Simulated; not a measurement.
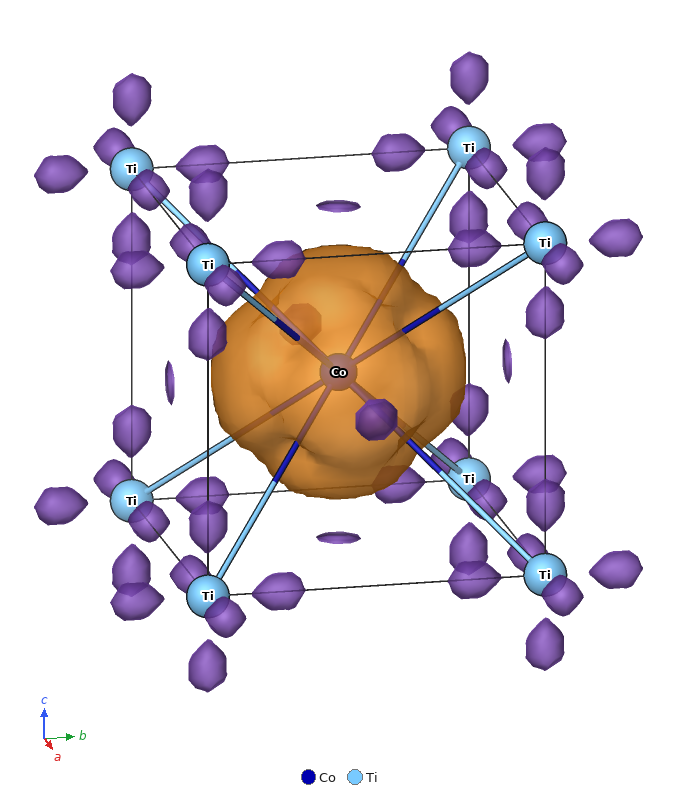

The picture shows: TiCo. Isosurfaces of the spin density (up minus down) at +0.01 (orange) and −0.01 e/Å³ (purple), seen at an oblique angle. Sticks mark near contacts.

Space group Pm-3m; a cell that goes back to a database of computed crystals (as listed there, or changed since), not necessarily the ambient phase; spin-polarised.

Theory: Kohn-Sham DFT of a periodic cell, PBEsol, built-in PAW.

The density is the valence pseudo-density of a PAW calculation; it isn't the true density close to the nuclei.

**Which atoms carry the moments, and with what signs?**

The largest spin moments sit on Co: +0.7 μB in one cell of 2 atoms: parallel main moments, as they must be, since the calculation's own cell holds one magnetic site. The cell of the calculation (2 atoms) carries 0.6 μB of net spin moment.

Cost: the PBEsol cell relaxation behind this (2 atoms in its input) took 6.7 s of wall time on 2 threads of Intel Xeon 6975P-C (Granite Rapids), with a peak memory of 0.39 GiB. The host was shared with other jobs. The program was a development build.
